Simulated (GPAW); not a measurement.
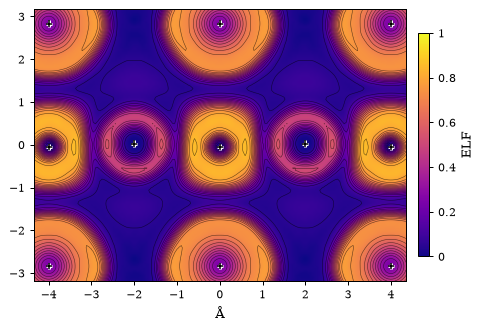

The electron localisation function on a plane through atoms (crosses mark nuclei in the plane).

Level of theory: Kohn-Sham DFT of a periodic cell, PBE, GPAW PAW data sets (gpaw-data 1.2.1) in GPAW 26.7.0.

Candidates:
A. CuO, a = 5.18 Å, b = 2.99 Å, c = 2.99 Å, α = 90.00°, β = 125.26°, γ = 90.00°. Space group Cm; a cell that goes back to a database of computed crystals (as listed there, or changed since), not necessarily the ambient phase; not relaxed (largest force 1.1 eV/Å); computed pressure about 21 GPa in this cell.
B. TiSi, a = 3.63 Å, b = 4.24 Å, c = 3.80 Å, α = 90.00°, β = 90.00°, γ = 90.00°. Space group Cmmm; a cell that goes back to a database of computed crystals (as listed there, or changed since), not necessarily the ambient phase.
C. BaTiO₃, a = 4.00 Å, b = 4.00 Å, c = 4.02 Å, α = 90.00°, β = 90.00°, γ = 90.00°. Space group P4mm; computed pressure about 2 GPa in this cell.

Which system is this?

Candidate C: BaTiO₃ on the (101) plane of the conventional cell, which holds Ba, Ti and O. Ba–O (2.79 Å): the ELF is about 0.15 at the midpoint; a closed-shell, largely ionic contact. Ti–O (2.00 Å): the ELF peaks at about 0.85 in the valence shell of O, 0.6 Å from its nucleus, and is about 0.20 at the midpoint (no shared electron pair shows on this line).

Timing: 3 timed runs behind this (inputs of 2 to 5 atoms) took 31 s to 2.8 min of wall time each, on one thread of AMD EPYC 7R13 (Zen 3) or Arm Neoverse V1. The hosts were shared with other jobs, which can slow a run.
